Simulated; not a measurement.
# TaS2: energy over volume and cell shape, part 2 of 3

How does the energy of TaS2 (P6_3/mmc, No. 194; 6 atoms in the cell) change over two coordinates at once? A grid of runs gives the map.

DFT PBE+D3(BJ), scalar-relativistic, plane waves, PAW. The steps go on from the part before.

**3. Full relaxation**

The input, input.yaml:

```yaml
crystal:
  lattice:
    - [3.3140007846, 0.0, 0.0]
    - [-1.6570003923, 2.8700088676, 0.0]
    - [0.0, 0.0, 12.097]
  atoms:
    - { symbol: Ta, position: [0.0, 0.0, 0.25] }
    - { symbol: Ta, position: [0.0, 0.0, 0.75] }
    - { symbol: S, position: [0.3333333333, 0.6666666667, 0.1212] }
    - { symbol: S, position: [0.6666666667, 0.3333333333, 0.6212] }
    - { symbol: S, position: [0.3333333333, 0.6666666667, 0.3788] }
    - { symbol: S, position: [0.6666666667, 0.3333333333, 0.8788] }
basis:
  ecutwfc: 420
kpoints:
  mp_grid: { grid: [12, 12, 4] }
hamiltonian:
  xc: pbe
  dispersion: d3bj
scf:
  occupations: { method: gaussian, width: 0.1 }
output:
  forces: true
  stress: true
  eigenvalues: true
relax:
  adjacent_minimum: "off"
  f_tol: 0.005
  max_steps: 80
  cell: { stress_tol: 0.05 }
```

Command:

```
dft run input.yaml --threads 4 --pin off --max-ram 8192MiB --backend cpu --events-out ev --progress --plain --runs-dir out
```

Standard output:

```text
Warning: RAYON_NUM_THREADS=4 ignored (pool sized by the plan → 4); use --threads N
Engine: dft, x86_64-unknown-linux-gnu
Pseudopotentials: kind: paw
Pseudopotential: Ta, paw, valence charge 13, recommended cutoff 420 eV (normal), Ta.paw
Pseudopotential: S, paw, valence charge 6, recommended cutoff 420 eV (normal), S.paw
Functional definition: PBE
  parameter kappa = 0.804
  parameter beta = 0.06672455060314922
  exchange = pbe_x(kappa = kappa, mu = beta*pi^2/3)
  correlation = pbe_c(beta = beta)
Crystal: 6 atoms, lattice volume = 115.057 Å³
Basis set: ecut = 420 eV, 2261 PW (Γ), exchange–correlation on 48×48×162 points (8 copies of the dense FFT grid, shifted against one another)
Bands: 31, of which v1, the nominal top of the filled ones, is band 25 counted from 1 (24 counted from 0)
Symmetry: 24 space group operations
Space group: P63/mmc (ITA 194), of the structure as read, at distance tolerance 4.9e-5 Å
k-points: 57 of 576
Non-local potential: Ta, projectors of the file, l = 0: 3, l = 1: 2, l = 2: 2, l = 3: 1
Non-local potential: S, projectors of the file, l = 0: 2, l = 1: 2, l = 2: 2
PAW form: soft (Blöchl's): semilocal exchange-correlation on the pseudo side does not see the compensation charge
PAW one-centre angular grid: Ta, 590 points (default); XC on 64 Gauss nodes
PAW one-centre angular grid: S, 110 points (default); XC on 64 Gauss nodes
Initial density: superposition of atomic densities (neutral atoms: chi_scale 0, normalization atom), corrected by the library's trained network
Initial wavefunctions: pseudopotential atomic-orbital guess
Functional: x = pbe(κ = 0.804, μ = 0.2195149727645171), c = pbe(β = 0.06672455060314922)
SCF iter   1: F=—  HF=-23481.487323 eV  |F-HF|=—  |Δ(HF+E_count)|=         —  Δρ=3.41e-3  dr2=4.15e-3  ethr=1.77e-3  ⟨swp⟩=5.6  Hψ=7948  notcnv=0  defer=10
preconditioner: auto → Kerker (q_TF=auto, 2.374 Å⁻¹)  [metal: Δε(μ)=0.019 eV  Ē_g=8.254 eV  σ=0.100 eV  W_gap=0.11  n_scr=26 (ndim 8)  ℏωp=20.2 eV  f_vac=0.009  D(μ)=4.42/eV (n_scr^D=40)]
SCF iter   2: F=—  HF=-23481.492253 eV  |F-HF|=—  |Δ(HF+E_count)|=   4.93e-3  Δρ=2.01e-3  dr2=1.59e-3  ethr=8.30e-6  ⟨swp⟩=2.0  Hψ=3477  notcnv=0  defer=11
SCF iter   3: F=—  HF=-23481.495985 eV  |F-HF|=—  |Δ(HF+E_count)|=   3.73e-3  Δρ=1.67e-4  dr2=5.64e-5  ethr=3.18e-6  ⟨swp⟩=2.0  Hψ=2670  notcnv=0  defer=11
SCF iter   4: F=—  HF=-23481.495919 eV  |F-HF|=—  |Δ(HF+E_count)|=   6.56e-5  Δρ=7.75e-5  dr2=1.49e-5  ethr=1.13e-7  ⟨swp⟩=2.1  Hψ=2407  notcnv=0  defer=11
SCF iter   5: F=—  HF=-23481.495921 eV  |F-HF|=—  |Δ(HF+E_count)|=   1.53e-6  Δρ=1.42e-5  dr2=5.69e-7  ethr=2.97e-8  ⟨swp⟩=2.0  Hψ=2435  notcnv=0  defer=11
SCF iter   6: F=-23481.495921 eV  HF=-23481.495921 eV  |F-HF|=1.46e-10  |Δ(HF+E_count)|=   1.95e-7  Δρ=4.51e-6  dr2=9.65e-8  ethr=2.00e-10  ⟨swp⟩=9.5  Hψ=7915  notcnv=0
SCF 1 converged in 6 iterations: F = -23481.495921 eV  dr2 = 9.65e-8
relax step   1: F+E_penalty+E_count = -23481.49592111 eV  Δ(F+E_penalty+E_count) = +0.000e0 eV  max|allowed force component| = 1.488e-1 eV/Å  Δτ_max = 0.0000 Å  P = -0.597 GPa  Ω = 115.057 Å³  (6 SCF iters, dr2 threshold 1.00e-7 eV, accepted)
Crystal: 6 atoms, lattice volume = 106.360 Å³
Basis set: ecut = 420 eV, 2139 PW (Γ), exchange–correlation on 48×48×162 points (8 copies of the dense FFT grid, shifted against one another)
Initial density: handed on by an earlier stage of this run
Initial wavefunctions: those handed on with the density
iter 1 solved again at ethr=1.04e-3 eV; its pass at ethr=3.10e-3 eV (dr2=5.18e-1 eV) is discarded
SCF iter   1: F=—  HF=-23481.550149 eV  |F-HF|=—  |Δ(HF+E_count)|=         —  Δρ=1.13e-2  dr2=5.17e-1  ethr=1.04e-3  ⟨swp⟩=1.2  Hψ=10615  notcnv=0
preconditioner: auto → Kerker (q_TF=auto, 2.406 Å⁻¹)  [metal: Δε(μ)=0.016 eV  Ē_g=8.290 eV  σ=0.100 eV  W_gap=0.09  n_scr=26 (ndim 8)  ℏωp=21.0 eV  f_vac=0.000  D(μ)=4.16/eV (n_scr^D=38)]
SCF iter   2: F=—  HF=-23481.490734 eV  |F-HF|=—  |Δ(HF+E_count)|=   5.94e-2  Δρ=5.97e-3  dr2=1.65e-1  ethr=1.03e-3  ⟨swp⟩=1.1  Hψ=1770  notcnv=0
SCF iter   3: F=—  HF=-23481.460849 eV  |F-HF|=—  |Δ(HF+E_count)|=   2.99e-2  Δρ=1.53e-3  dr2=8.00e-3  ethr=3.30e-4  ⟨swp⟩=2.0  Hψ=2335  notcnv=0
SCF iter   4: F=—  HF=-23481.460120 eV  |F-HF|=—  |Δ(HF+E_count)|=   7.29e-4  Δρ=4.74e-4  dr2=2.77e-4  ethr=1.60e-5  ⟨swp⟩=2.0  Hψ=2486  notcnv=0
SCF iter   5: F=—  HF=-23481.460264 eV  |F-HF|=—  |Δ(HF+E_count)|=   1.45e-4  Δρ=1.06e-4  dr2=1.35e-5  ethr=5.54e-7  ⟨swp⟩=2.0  Hψ=2733  notcnv=0
SCF iter   6: F=—  HF=-23481.460290 eV  |F-HF|=—  |Δ(HF+E_count)|=   2.54e-5  Δρ=2.74e-5  dr2=1.08e-6  ethr=2.70e-8  ⟨swp⟩=2.0  Hψ=2718  notcnv=0
SCF iter   7: F=-23481.460292 eV  HF=-23481.460292 eV  |F-HF|=6.07e-8  |Δ(HF+E_count)|=   2.06e-6  Δρ=6.32e-6  dr2=4.44e-8  ethr=1.20e-9  ⟨swp⟩=6.8  Hψ=7653  notcnv=0
SCF 2 converged in 7 iterations: F = -23481.460292 eV  dr2 = 4.44e-8
relax step   2: F+E_penalty+E_count = -23481.46029168 eV  Δ(F+E_penalty+E_count) = +3.563e-2 eV  max|allowed force component| = 4.049e-1 eV/Å  Δτ_max = 0.1114 Å  P = +1.136 GPa  Ω = 106.360 Å³  energy of the carried Pulay correction = +1.427e-3 eV  (7 SCF iters, dr2 threshold 6.00e-7 eV, rejected (line search))
Crystal: 6 atoms, lattice volume = 111.844 Å³
Basis set: ecut = 420 eV, 2211 PW (Γ), exchange–correlation on 48×48×162 points (8 copies of the dense FFT grid, shifted against one another)
iter 1 solved again at ethr=4.30e-4 eV; its pass at ethr=3.10e-3 eV (dr2=2.15e-1 eV) is discarded
SCF iter   1: F=—  HF=-23481.557026 eV  |F-HF|=—  |Δ(HF+E_count)|=         —  Δρ=6.87e-3  dr2=2.15e-1  ethr=4.30e-4  ⟨swp⟩=1.2  Hψ=10648  notcnv=0
preconditioner: auto → Kerker (q_TF=auto, 2.386 Å⁻¹)  [metal: Δε(μ)=0.017 eV  Ē_g=8.336 eV  σ=0.100 eV  W_gap=0.10  n_scr=26 (ndim 8)  ℏωp=20.5 eV  f_vac=0.009  D(μ)=4.23/eV (n_scr^D=38)]
SCF iter   2: F=—  HF=-23481.531307 eV  |F-HF|=—  |Δ(HF+E_count)|=   2.57e-2  Δρ=3.78e-3  dr2=7.44e-2  ethr=4.30e-4  ⟨swp⟩=1.0  Hψ=1767  notcnv=0
SCF iter   3: F=—  HF=-23481.516953 eV  |F-HF|=—  |Δ(HF+E_count)|=   1.44e-2  Δρ=1.07e-3  dr2=4.61e-3  ethr=1.49e-4  ⟨swp⟩=2.0  Hψ=2302  notcnv=0
SCF iter   4: F=—  HF=-23481.516646 eV  |F-HF|=—  |Δ(HF+E_count)|=   3.08e-4  Δρ=3.35e-4  dr2=1.47e-4  ethr=9.23e-6  ⟨swp⟩=2.0  Hψ=2494  notcnv=0
SCF iter   5: F=—  HF=-23481.516802 eV  |F-HF|=—  |Δ(HF+E_count)|=   1.56e-4  Δρ=7.77e-5  dr2=8.85e-6  ethr=2.93e-7  ⟨swp⟩=2.0  Hψ=2727  notcnv=0
SCF iter   6: F=—  HF=-23481.516750 eV  |F-HF|=—  |Δ(HF+E_count)|=   5.24e-5  Δρ=2.03e-5  dr2=6.71e-7  ethr=1.77e-8  ⟨swp⟩=2.0  Hψ=2707  notcnv=0
SCF iter   7: F=—  HF=-23481.516753 eV  |F-HF|=—  |Δ(HF+E_count)|=   3.41e-6  Δρ=5.14e-6  dr2=3.39e-8  ethr=1.34e-9  ⟨swp⟩=2.0  Hψ=2706  notcnv=0
SCF iter   8: F=—  HF=-23481.516753 eV  |F-HF|=—  |Δ(HF+E_count)|=   5.92e-8  Δρ=8.26e-7  dr2=7.32e-10  ethr=6.78e-11  ⟨swp⟩=2.0  Hψ=2732  notcnv=0
SCF iter   9: F=-23481.516753 eV  HF=-23481.516753 eV  |F-HF|=7.28e-12  |Δ(HF+E_count)|=   1.51e-9  Δρ=1.51e-7  dr2=3.41e-11  ethr=1.00e-12  ⟨swp⟩=6.5  Hψ=7965  notcnv=0
the search or the solves at the SCF's close seem to have found levels that the self-consistency loop had missed (the run counts 1). By its estimate they hold under 1e-12 electrons; where the run keeps them, the occupations were computed again with them
SCF 3 converged in 9 iterations: F = -23481.516753 eV  dr2 = 3.41e-11
relax step   3: F+E_penalty+E_count = -23481.51675304 eV  Δ(F+E_penalty+E_count) = -2.083e-2 eV  max|allowed force component| = 2.126e-2 eV/Å  Δτ_max = 0.0432 Å  P = -0.357 GPa  Ω = 111.844 Å³  energy of the carried Pulay correction = +5.143e-4 eV  (9 SCF iters, accepted)
Crystal: 6 atoms, lattice volume = 110.635 Å³
iter 1 solved again at ethr=1.19e-5 eV; its pass at ethr=3.10e-3 eV (dr2=5.95e-3 eV) is discarded
SCF iter   1: F=—  HF=-23481.519752 eV  |F-HF|=—  |Δ(HF+E_count)|=         —  Δρ=1.37e-3  dr2=6.02e-3  ethr=1.19e-5  ⟨swp⟩=1.8  Hψ=9340  notcnv=0
preconditioner: auto → Kerker (q_TF=auto, 2.390 Å⁻¹)  [metal: Δε(μ)=0.046 eV  Ē_g=8.287 eV  σ=0.100 eV  W_gap=0.25  n_scr=26 (ndim 8)  ℏωp=20.6 eV  f_vac=0.003  D(μ)=4.34/eV (n_scr^D=38)]
SCF iter   2: F=—  HF=-23481.519002 eV  |F-HF|=—  |Δ(HF+E_count)|=   7.51e-4  Δρ=7.39e-4  dr2=1.96e-3  ethr=1.19e-5  ⟨swp⟩=1.0  Hψ=1767  notcnv=0
SCF iter   3: F=—  HF=-23481.518612 eV  |F-HF|=—  |Δ(HF+E_count)|=   3.90e-4  Δρ=1.81e-4  dr2=1.39e-4  ethr=3.91e-6  ⟨swp⟩=2.0  Hψ=2297  notcnv=0
SCF iter   4: F=—  HF=-23481.518536 eV  |F-HF|=—  |Δ(HF+E_count)|=   7.54e-5  Δρ=6.92e-5  dr2=5.92e-6  ethr=2.77e-7  ⟨swp⟩=2.0  Hψ=2431  notcnv=0
iter 5 did not close the SCF: its close was put off for the readings that it lacked (scf_convergence_deferred on its scf_iter line)
SCF iter   5: F=-23481.518541 eV  HF=-23481.518540 eV  |F-HF|=4.01e-7  |Δ(HF+E_count)|=   3.73e-6  Δρ=1.31e-5  dr2=2.25e-7  ethr=1.18e-8  ⟨swp⟩=2.0  Hψ=2622  notcnv=0
SCF iter   6: F=-23481.518541 eV  HF=-23481.518541 eV  |F-HF|=3.56e-8  |Δ(HF+E_count)|=   4.55e-7  Δρ=3.71e-6  dr2=2.34e-8  ethr=4.50e-10  ⟨swp⟩=2.9  Hψ=6659  notcnv=0
SCF 4 converged in 6 iterations: F = -23481.518541 eV  dr2 = 2.34e-8
relax step   4: F+E_penalty+E_count = -23481.51854061 eV  Δ(F+E_penalty+E_count) = -1.788e-3 eV  max|allowed force component| = 1.459e-2 eV/Å  Δτ_max = 0.0141 Å  P = +0.001 GPa  Ω = 110.635 Å³  energy of the carried Pulay correction = +7.115e-4 eV  (6 SCF iters, dr2 threshold 6.00e-7 eV, accepted)
Crystal: 6 atoms, lattice volume = 110.742 Å³
iter 1 solved again at ethr=1.63e-7 eV; its pass at ethr=3.10e-3 eV (dr2=8.14e-5 eV) is discarded
SCF iter   1: F=—  HF=-23481.518648 eV  |F-HF|=—  |Δ(HF+E_count)|=         —  Δρ=1.42e-4  dr2=7.99e-5  ethr=1.63e-7  ⟨swp⟩=2.7  Hψ=8849  notcnv=0
preconditioner: auto → Kerker (q_TF=auto, 2.390 Å⁻¹)  [metal: Δε(μ)=0.027 eV  Ē_g=8.296 eV  σ=0.100 eV  W_gap=0.15  n_scr=26 (ndim 8)  ℏωp=20.6 eV  f_vac=0.004  D(μ)=4.31/eV (n_scr^D=38)]
SCF iter   2: F=—  HF=-23481.518578 eV  |F-HF|=—  |Δ(HF+E_count)|=   6.96e-5  Δρ=7.65e-5  dr2=2.59e-5  ethr=1.60e-7  ⟨swp⟩=1.0  Hψ=1767  notcnv=0
SCF iter   3: F=—  HF=-23481.518573 eV  |F-HF|=—  |Δ(HF+E_count)|=   5.60e-6  Δρ=2.06e-5  dr2=1.96e-6  ethr=5.18e-8  ⟨swp⟩=2.0  Hψ=2221  notcnv=0
SCF iter   4: F=—  HF=-23481.518568 eV  |F-HF|=—  |Δ(HF+E_count)|=   5.34e-6  Δρ=8.09e-6  dr2=7.89e-8  ethr=3.91e-9  ⟨swp⟩=2.0  Hψ=2456  notcnv=0
iter 5 did not close the SCF: its close was put off for the readings that it lacked (scf_convergence_deferred on its scf_iter line)
SCF iter   5: F=-23481.518568 eV  HF=-23481.518568 eV  |F-HF|=6.05e-9  |Δ(HF+E_count)|=   4.64e-8  Δρ=1.47e-6  dr2=3.17e-9  ethr=1.58e-10  ⟨swp⟩=2.0  Hψ=2581  notcnv=0
SCF iter   6: F=-23481.518568 eV  HF=-23481.518568 eV  |F-HF|=5.68e-10  |Δ(HF+E_count)|=   6.77e-9  Δρ=4.41e-7  dr2=3.60e-10  ethr=6.33e-12  ⟨swp⟩=2.3  Hψ=6075  notcnv=0
SCF 5 converged in 6 iterations: F = -23481.518568 eV  dr2 = 3.60e-10
relax step   5: F+E_penalty+E_count = -23481.51856758 eV  Δ(F+E_penalty+E_count) = -2.697e-5 eV  max|allowed force component| = 2.300e-3 eV/Å  Δτ_max = 0.0016 Å  P = -0.001 GPa  Ω = 110.742 Å³  energy of the carried Pulay correction = +6.940e-4 eV  (6 SCF iters, dr2 threshold 2.12e-8 eV, accepted)
Basis set: ecut = 420 eV, 2211 PW (Γ), exchange–correlation on 48×48×160 points (8 copies of the dense FFT grid, shifted against one another)
Initial wavefunctions: pseudopotential atomic-orbital guess (no wavefunctions were taken with the density)
iter 1 solved again at ethr=1.06e-7 eV; its pass at ethr=3.10e-3 eV (dr2=5.31e-5 eV) is discarded
SCF iter   1: F=—  HF=-23481.518097 eV  |F-HF|=—  |Δ(HF+E_count)|=         —  Δρ=4.30e-5  dr2=2.29e-7  ethr=1.06e-7  ⟨swp⟩=3.1  Hψ=12407  notcnv=0
preconditioner: auto → Kerker (q_TF=auto, 2.390 Å⁻¹)  [metal: Δε(μ)=0.025 eV  Ē_g=8.295 eV  σ=0.100 eV  W_gap=0.14  n_scr=26 (ndim 8)  ℏωp=20.6 eV  f_vac=0.004  D(μ)=4.32/eV (n_scr^D=38)]
SCF iter   2: F=—  HF=-23481.517991 eV  |F-HF|=—  |Δ(HF+E_count)|=   1.06e-4  Δρ=2.26e-5  dr2=6.16e-8  ethr=4.57e-10  ⟨swp⟩=2.0  Hψ=3188  notcnv=0
SCF iter   3: F=—  HF=-23481.517991 eV  |F-HF|=—  |Δ(HF+E_count)|=   1.18e-7  Δρ=9.38e-7  dr2=5.75e-10  ethr=1.23e-10  ⟨swp⟩=2.0  Hψ=3174  notcnv=0
SCF iter   4: F=—  HF=-23481.517991 eV  |F-HF|=—  |Δ(HF+E_count)|=  1.38e-10  Δρ=4.35e-7  dr2=1.35e-10  ethr=1.15e-12  ⟨swp⟩=2.6  Hψ=2527  notcnv=0
iter 5 did not close the SCF: its close was put off for the readings that it lacked (scf_convergence_deferred on its scf_iter line)
SCF iter   5: F=-23481.517991 eV  HF=-23481.517991 eV  |F-HF|=7.28e-12  |Δ(HF+E_count)|=  4.37e-11  Δρ=7.35e-8  dr2=1.30e-11  ethr=1.00e-12  ⟨swp⟩=1.0  Hψ=1767  notcnv=0
SCF iter   6: F=-23481.517991 eV  HF=-23481.517991 eV  |F-HF|=1.82e-11  |Δ(HF+E_count)|=  1.09e-11  Δρ=2.23e-8  dr2=1.79e-12  ethr=1.00e-12  ⟨swp⟩=3.3  Hψ=6098  notcnv=0
SCF 6 converged in 6 iterations: F = -23481.517991 eV  dr2 = 1.79e-12
relax step   6: F+E_penalty+E_count = -23481.51799078 eV  Δ(F+E_penalty+E_count) = +5.768e-4 eV  max|allowed force component| = 2.177e-3 eV/Å  Δτ_max = 0.0000 Å  P = -0.008 GPa  Ω = 110.742 Å³  stress off target by 3.10e-2 GPa  SCF on the basis re-selected at this cell (its energy is not comparable with the rows above)  (6 SCF iters)
basis re-selected at this cell: Δ(F+E_penalty+E_count) = +5.768e-4 eV, ΔP = -0.006 GPa vs the last step (what re-selecting the basis moved, of the pressure what is left beyond the Pulay correction that the steps carried, after the strain that the cell walked since its last selection, with what the two solves' SCF thresholds leave and, on support functions, any second-order correction that the steps lacked; it is no measure of the basis error at this ecutwfc). The dense FFT grid was sized anew with the basis: this SCF ran on 24×24×80 points, the steps before it on 24×24×81, so part of this shift can come from that change (see relax.cell in the input reference). This SCF's stress stands 3.10e-2 GPa from its target on what of the cell is left free (relax.cell.stress_tol is 5.00e-2 GPa) and its largest allowed force component is 2.18e-3 eV/Å (relax.f_tol is 5.00e-3 eV/Å): within both
SCF converged after 6 iterations
Free energy (F): -23481.517991 eV
Harris-Foulkes:  -23481.517991 eV  (|F-HF|=1.82e-11)
Internal energy: -23481.496402 eV  (E = F + TS)
E sigma→0 (E₀):  -23481.507197 eV
Entropy (-TS):   -0.021588 eV (-3.598 meV/atom)
Fermi energy:    10.399606 eV
--- Per-component energies (eV) ---
  E_band       = -343.991556
  E_kinetic    = 1163.342715
  E_local      = -2618.000248  (includes V_loc(G=0)·N_el)
  E_nonlocal   = 142.740231
  E_hartree    = 987.658354
  E_xc         = -827.650921
  E_vxc        = -760.956435  (∫ρ·V_xc dr)
  E_paw        = -19194.752562  (= ΣΔE_a)
  E_vpaw       = -246.434868  (= ΣTr[D̂ρ^β])
  E_aug_tail   = 0.000290  (compensation charges beyond the density's cutoff)
  E_ewald      = -3132.279961
  E_disp       = -2.554300  (pairwise vdW)
  E_smearing   = -0.021588  (= −TS)
  E_closure    = -0.000000  (closes the sum)
  Σ components = -23481.517991   (vs F -23481.517991, Δ=0.00e0)
--- Forces (eV/Å), atoms counted from 1 ---
  atom   1  Ta     0.00000000    -0.00000000     0.00000000
  atom   2  Ta     0.00000000     0.00000000    -0.00000000
  atom   3  S     -0.00000000    -0.00000000     0.00217727
  atom   4  S     -0.00000000     0.00000000     0.00217727
  atom   5  S      0.00000000    -0.00000000    -0.00217727
  atom   6  S     -0.00000000     0.00000000    -0.00217727
  max |Σ_I F_I| component: 9.25e-18 eV/Å
--- Stress (GPa, compression-positive) ---
        0.004049       0.000000       0.000000
        0.000000       0.004049       0.000000
        0.000000       0.000000      -0.030964
  P = ⅓ Tr σ = -0.0076 GPa (-0.076 kbar)
--- Band table (eV; the first three rows and the last of 57) ---
  k-point 0: bands = ["-57.5014", "-57.5014", "-24.0402", "-24.0400", "-23.9062", "-23.9062", "-23.9062", "-23.9062", "-4.0156", "-3.6092", "-2.6208", "-1.8999", "3.8915", "5.4368", "7.5472", "7.9174", "7.9174", "7.9810", "7.9810", "9.0536", "9.0536", "9.1120", "9.1120", "10.3901", "10.9301", "12.1383", "13.5161", "13.5161", "13.6338", "13.6338", "13.8095"]
  k-point 1: bands = ["-57.5014", "-57.5014", "-24.0402", "-24.0401", "-23.9062", "-23.9062", "-23.9062", "-23.9062", "-3.9724", "-3.6952", "-2.4929", "-1.9939", "4.0617", "5.1014", "7.9262", "7.9262", "7.9712", "7.9712", "7.9727", "9.0628", "9.0628", "9.1041", "9.1041", "9.7511", "11.3902", "12.0647", "13.5211", "13.5211", "13.6003", "13.6003", "13.8261"]
  k-point 2: bands = ["-57.5014", "-57.5014", "-24.0401", "-24.0401", "-23.9062", "-23.9062", "-23.9062", "-23.9062", "-3.8523", "-3.8523", "-2.2293", "-2.2293", "4.5176", "4.5176", "7.9482", "7.9482", "7.9482", "7.9482", "8.8312", "8.8312", "9.0841", "9.0841", "9.0841", "9.0841", "11.8258", "11.8258", "13.5483", "13.5483", "13.5483", "13.5483", "13.8499"]
  k-point 56: bands = ["-57.4836", "-57.4836", "-24.1579", "-24.1579", "-24.1186", "-24.1186", "-23.9665", "-23.9665", "-1.7590", "-1.7590", "-1.5949", "-1.5949", "5.1934", "5.1934", "5.5451", "5.5451", "6.2558", "6.2558", "6.8402", "6.8402", "7.5604", "7.5604", "8.4820", "8.4820", "11.1312", "11.1312", "12.8712", "12.8712", "14.2674", "14.2674", "15.7076"]
--- Relaxed structure (5 steps of the walk, 4 accepted, 1 SCFs on fresh bases) ---
  F+E_penalty+E_count = -23481.51799078 eV   max|allowed force component| = 2.177e-3 eV/Å   (the final SCF, on the basis selected at the relaxed cell)
  cell:  # Å, volume = 110.7425 Å³
    - [3.3003542354953845, 1.7496881630876313e-33, -8.748440815438149e-35]
    - [-1.6501771177476923, 2.8581906094265723, 1.5590166020120088e-33]
    - [1.9160506364984388e-33, 6.386835454994796e-33, 11.7398491130503]
  atoms:
    - { symbol: Ta, position: [-6.932996721293681e-33, -7.873696234583894e-33, 0.25] }
    - { symbol: Ta, position: [9.357201386754019e-33, 8.58948680136425e-33, 0.7499999999999999] }
    - { symbol: S, position: [0.3333333333333333, 0.6666666666666666, 0.11659323933481802] }
    - { symbol: S, position: [0.6666666666666666, 0.3333333333333333, 0.6165932393348179] }
    - { symbol: S, position: [0.3333333333333333, 0.6666666666666666, 0.3834067606651819] }
    - { symbol: S, position: [0.6666666666666666, 0.3333333333333333, 0.8834067606651822] }
```

It took 75 s on 4 threads of Intel Xeon at 2.50GHz (Skylake/Cascade Lake), shared host; peak memory 0.57 GiB.

Step by step:

```csv
step,energy from step 1 (eV/cell),largest force component (eV/Å),pressure (GPa),volume (Å³)
1,0.0000,0.1488,-0.60,115.06
2,0.0356,0.4049,1.14,106.36
3,-0.0208,0.0213,-0.36,111.84
4,-0.0226,0.0146,0.00,110.64
5,-0.0226,0.0023,0.00,110.74
6,-0.0221,0.0022,-0.01,110.74
```

Step 1 is the start. Step 6 repeats the geometry before it on a plane-wave basis chosen anew for that cell, so its energy need not be comparable with the rows above. Step 2 was tried and not accepted.

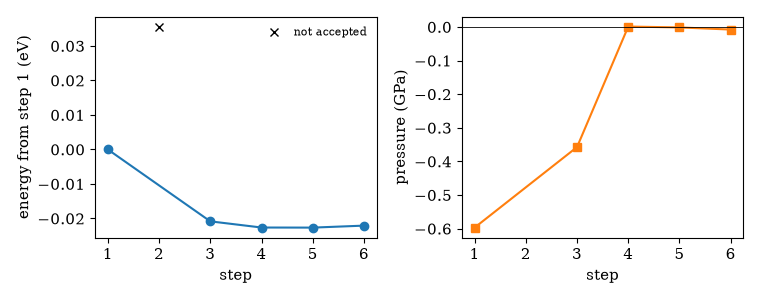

Energy and pressure along the relaxation.

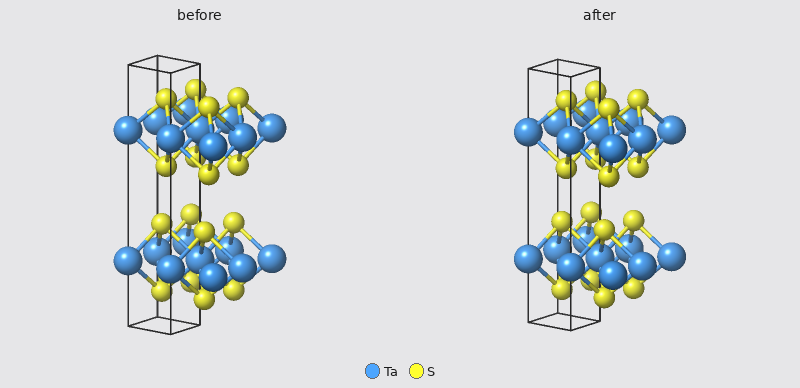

The structure before (left) and after (right) the relaxation, drawn at the same scale.

|  | before | after | change |
| --- | --- | --- | --- |
| a (Å) | 3.314 | 3.300 | -0.4 % |
| b (Å) | 3.314 | 3.300 | -0.4 % |
| c (Å) | 12.097 | 11.740 | -3.0 % |
| volume (Å³/atom) | 19.18 | 18.46 | -3.8 % |
| shortest distance (Å) | 2.467 | 2.467 | 0.0 % |
| space group (0.01 Å) | P6_3/mmc | P6_3/mmc | same |

Forces and stress were held to the start's 24 operations: a distortion of lower symmetry was not tested.

(Part 2 of 3 ends here.)
